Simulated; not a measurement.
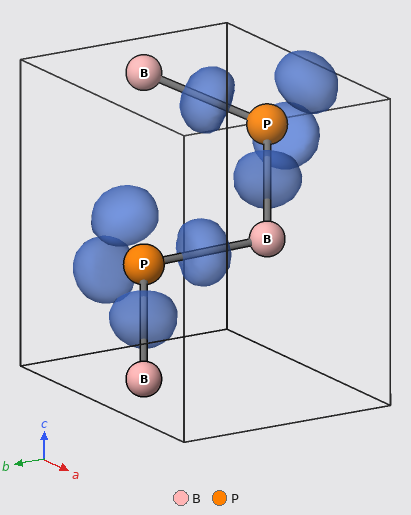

The picture shows: BP. Isosurface of the ELF at 0.85 (blue), seen at an oblique angle. Only the valence region is drawn (cores and ρ < 0.01 e/Å³ removed). Sticks mark near contacts.

Space group P6₃mc; a structure from a database of computed crystals, not necessarily the ambient phase.

Method: DFT PBE, scalar-relativistic, plane waves, PAW.

In a PAW calculation such maps are meaningful between the atoms, not at the nuclei.

What do the ELF domains correspond to?

At this value the surface marks out eight regions between bonded B–P atoms (shared pairs), counted in one cell of 4 atoms. Regions shared between cells count once. Profiles from the grid: B–P (1.96 Å): the ELF peaks at about 0.95 between the atoms, as expected for a shared electron pair.

Cost: a run of the PBE single point behind this (4 atoms in its input) needed 3.1 s of wall time on 2 threads of Arm Neoverse V1, with a peak memory of 0.34 GiB. The host was shared, and the program was a development build.
